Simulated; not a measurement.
# Density-of-states calculation of YbNi2B2C (part 1 of 3)

- system: YbNi2B2C (6 atoms in the cell)
- method: DFT PBE, spin-orbit coupling, plane waves, PAW

The structure derives from a Materials Project entry. Figures and captions count atoms from 1; the log counts them from 0 in places.

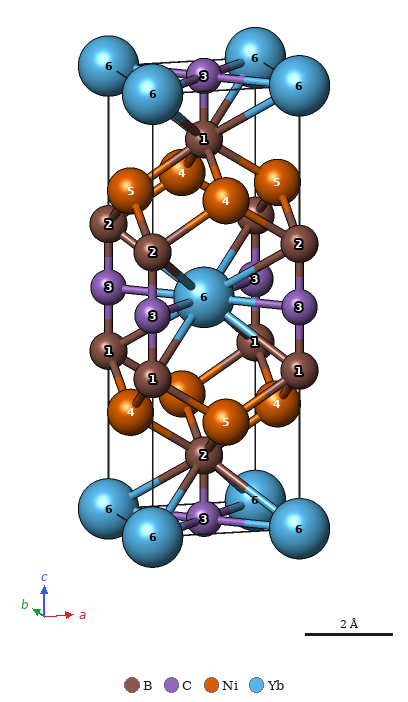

Fig. 1: The structure as given in the input (ball-and-stick view of the cell 2 times as large as that of the calculation, set on its symmetry axes, seen slightly off an axis; atoms are numbered from 1 in the order of the input). An atom can appear more than once, as a periodic image.

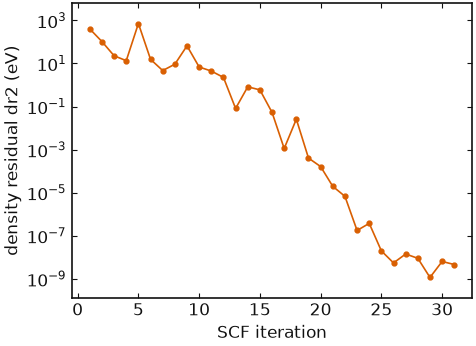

Fig. 2: Convergence of the self-consistent field: density residual dr2 against the SCF iteration. The residual falls unevenly and jumps up by a factor of two or more 7 times on the way down.

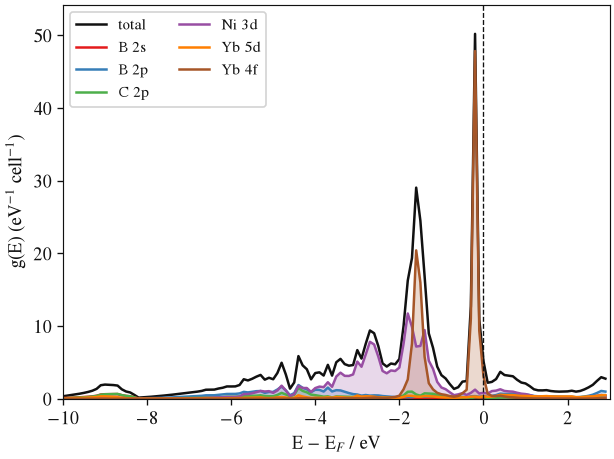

Fig. 3: Density of states (projected on Löwdin-orthogonalised atomic shells), with energies from the Fermi level. There are states at the Fermi level: a metal at this level of theory.

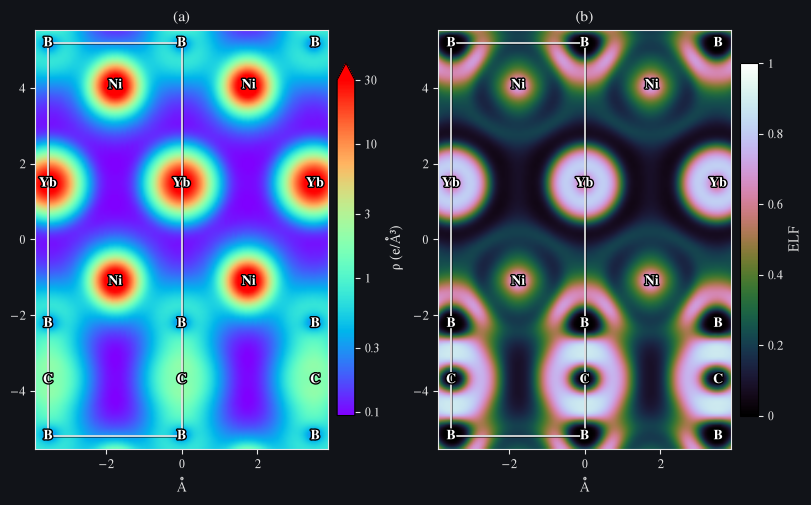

Fig. 4: (a) valence charge density (pseudo); (b) ELF on the (010) plane of the conventional cell. The section cuts through B, C, Ni and Yb sites. B–C (1.48 Å): the density is about 1.5 e/Å³ at the midpoint; the ELF peaks at about 0.90 between the atoms, which marks a covalent bond. Ni–B (2.08 Å): the density is about 0.57 e/Å³ at the midpoint; the ELF is about 0.35 at the midpoint. Away from the nuclei the density in this plane falls to 0.09 e/Å³ at its lowest. The strong features right at Ni and Yb lie inside the PAW spheres (semicore, d or f shells) and say nothing about bonding. The plotted fields are those of the smooth pseudo-waves, so they aren't physical inside the PAW spheres.

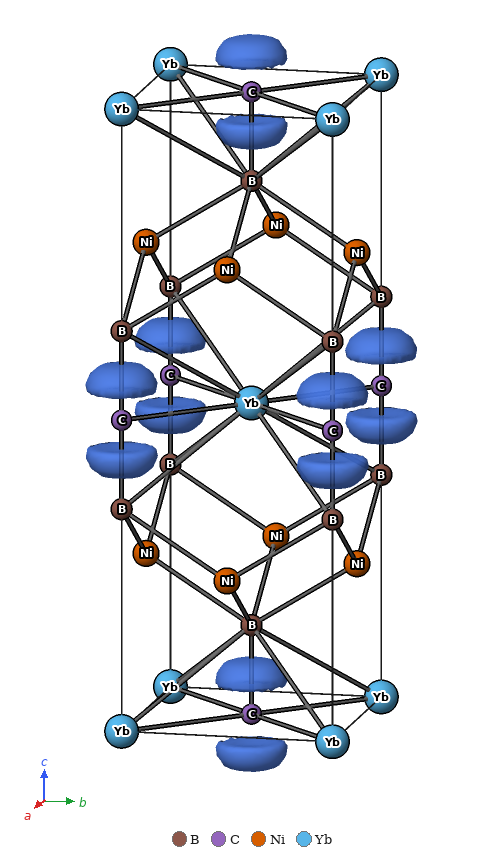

Fig. 5: Isosurface of the electron localisation function at 0.8 (blue), seen slightly off an axis. Only the valence region is drawn (cores and ρ < 0.01 e/Å³ removed). Sticks mark near contacts. The outline is the cell set on symmetry axes. The ELF exceeds this value in four regions between bonded B–C atoms (shared pairs), counted in one cell of 12 atoms. Along the contacts the grid gives the following. B–C (1.48 Å): the ELF peaks at about 0.90 between the atoms (a shared electron pair). Ni–B (2.08 Å): the ELF is about 0.35 at the midpoint.

The input and output of the run follow.

## The input
```yaml
crystal:
  lattice:
    - [-1.7635822041, 1.7635822041, 5.1884661742]
    - [1.7635822041, -1.7635822041, 5.1884661742]
    - [1.7635822041, 1.7635822041, -5.1884661742]
  atoms:
    - { symbol: B, position: [0.3569637136, 0.3569637136, 0.0] }
    - { symbol: B, position: [0.6430362864, 0.6430362864, 0.0] }
    - { symbol: C, position: [0.5, 0.5, 0.0] }
    - { symbol: Ni, position: [0.75, 0.25, 0.5], spin: 0.8, spin_axis: [0.0, 0.0, 1.0] }
    - { symbol: Ni, position: [0.25, 0.75, 0.5], spin: 0.8, spin_axis: [0.0, 0.0, 1.0] }
    - { symbol: Yb, position: [0.0, 0.0, 0.0] }
basis:
  ecutwfc: 420
  ecutrho_ratio: 4
kpoints:
  mp_grid: { grid: [12, 12, 12] }
hamiltonian:
  xc: pbe
scf:
  occupations: { method: gaussian, width: 0.05 }
output:
  forces: true
  stress: true
  eigenvalues: true
  populations: true
  hubbard: { sites: [{ species: Yb, l: f }] }
  dos: { projected: true, de: 0.02 }
  write_density: true
  write_potential: true
  elf: true
  volumetric_format: npy
magnetization:
  noncollinear: true
  spin_orbit: true
```

Launched with:
```bash
dft run input.yaml --threads 4 --pin off --max-ram 7168MiB --backend cpu --events-out ev --progress --plain --runs-dir out
```

## What the program printed
```
Warning: output.stress: scf.convergence.dr2_threshold = 1e-7 eV (the SCF's general default) is looser than the 6e-10 eV advised for a printed stress (1e-10 eV for each atom of the cell: 6). What an SCF threshold leaves in a stress goes as its square root, and in the free energy as the threshold itself, and one threshold admits the most on a small cell: of the crystals measured, under no hybrid functional and no lock of the moments, on runs that ended without the residual-converged pass, on stresses that held no estimate of that error, the worst erred by over 100 MPa in a component at 1e-7 eV an atom and by under 5 at 1e-10. Set scf.convergence.dr2_threshold to 6e-10 eV or tighter. The threshold is an SCF's pass mark: one that does not reach it within its budget of iterations ends unconverged, or closes short of it on a stop that the run arms, and scf.convergence.dr2_threshold's page says what that costs each kind of run
Yb: projections on atomic orbitals take those of the free atom [Kr 4d10] 4f14 5s2 5p6 5d0 6s2, of charge +0.00 (hamiltonian.pseudopotentials.projection_atoms); the dataset's partial waves leave at most 1.3e-4 of an orbital's norm unspanned inside its sphere
Engine: dft, aarch64-unknown-linux-gnu
Pseudopotentials: kind: paw_fr
Pseudopotential: B, paw_fr, valence charge 3, recommended cutoff 420 eV (normal), B.paw#standard-fr
Pseudopotential: C, paw_fr, valence charge 4, recommended cutoff 420 eV (normal), C.paw#standard-fr
Pseudopotential: Ni, paw_fr, valence charge 18, recommended cutoff 420 eV (normal), Ni.paw#standard-fr
Pseudopotential: Yb, paw_fr, valence charge 24, recommended cutoff 420 eV (normal), Yb.paw#standard-fr
Functional definition: PBE
  parameter kappa = 0.804
  parameter beta = 0.06672455060314922
  exchange = pbe_x(kappa = kappa, mu = beta*pi^2/3)
  correlation = pbe_c(beta = beta)
Crystal: 6 atoms, lattice volume = 64.549 Å³
Basis set: ecut = 420 eV, 1289 PW (Γ), exchange–correlation on 80×80×80 points (8 copies of the dense FFT grid, shifted against one another)
Bands: 84, of which v1, the nominal top of the filled ones, is band 70 counted from 1 (69 counted from 0)
Symmetry: 8 space group operations + 8 with time reversal
Magnetic group: BNS 139.537 (UNI 1197), of the structure as read, at distance tolerance 4.0e-5 Å
k-points: 163 of 1728 (time reversal used)
Projection manifold: j_resolved (fully-relativistic pseudo-atomic orbitals)
Non-local potential: B, projectors of the file, l = 0: 2, l = 1: 4, l = 2: 2
Non-local potential: C, projectors of the file, l = 0: 2, l = 1: 4, l = 2: 2
Non-local potential: Ni, projectors of the file, l = 0: 3, l = 1: 4, l = 2: 6, l = 3: 2
Non-local potential: Yb, projectors of the file, l = 0: 3, l = 1: 4, l = 2: 4, l = 3: 6
PAW form: soft (Blöchl's): semilocal exchange-correlation on the pseudo side does not see the compensation charge
PAW one-centre angular grid: B, 110 points (default); XC on 64 Gauss nodes
PAW one-centre angular grid: C, 110 points (default); XC on 64 Gauss nodes
PAW one-centre angular grid: Ni, 590 points (default); XC on 64 Gauss nodes
PAW one-centre angular grid: Yb, 590 points (default); XC on 64 Gauss nodes
Initial density: superposition of atomic densities (chi_scale 0.1, normalization cell, long waves kept (reshape's long-wave potential 0.07 eV rms))
Starting moments: Σ|m| = 1.6 μB on 2 of 6 sites
Initial wavefunctions: pseudopotential atomic-orbital guess
Functional: x = pbe(κ = 0.804, μ = 0.2195149727645171), c = pbe(β = 0.06672455060314922)
```

Cost: the PBE single point with spin-orbit coupling behind this (6 atoms in its input) needed 7.1 min of wall time on 4 threads of Arm Neoverse V1, with a peak memory of 1.9 GiB. The host was shared, and the program was a development build.
